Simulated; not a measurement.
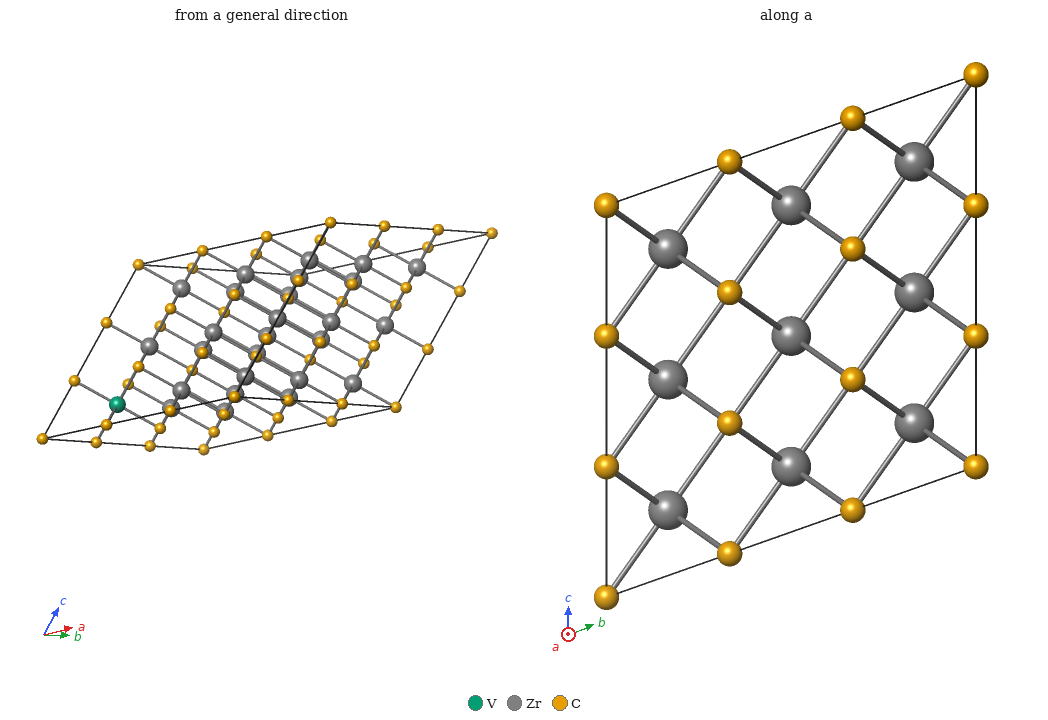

We look at a ball-and-stick model of the crystal from a general direction and along the a axis. One simulation cell is framed, with atoms on its boundary repeated.

The composition is Zr$_{26}$VC$_{27}$.

What lies around Zr?

Answer. Each Zr has six C in an octahedral arrangement. Some metal-metal contacts may not be counted.

What is V bonded to?

Answer. Six C in an octahedral arrangement. Some metal-metal contacts may not be counted.

How do the bonded atoms link up through the crystal?

Answer. The bonds build a three-dimensional framework.

The structure comes from a structure as deposited in the Crystallography Open Database, repeated into a supercell with a point defect put in. Earlier steps of the study may have refined or changed the cell and positions. An electronic-structure calculation with the program was run on it.

At this level of theory the cell isn't at rest (forces up to 0.9 eV/Å), so its distances can differ from those at equilibrium, the more so the softer the solid.

The run behind this (54 atoms in its input) took 30 s (wall time) on 4 threads of Arm Neoverse V1. Launch command: `dft run input.yaml --threads 4 --pin off --max-ram 8192MiB --backend cpu --events-out ev --progress --plain --runs-dir out`. The host was shared with other jobs. The program was a development build.
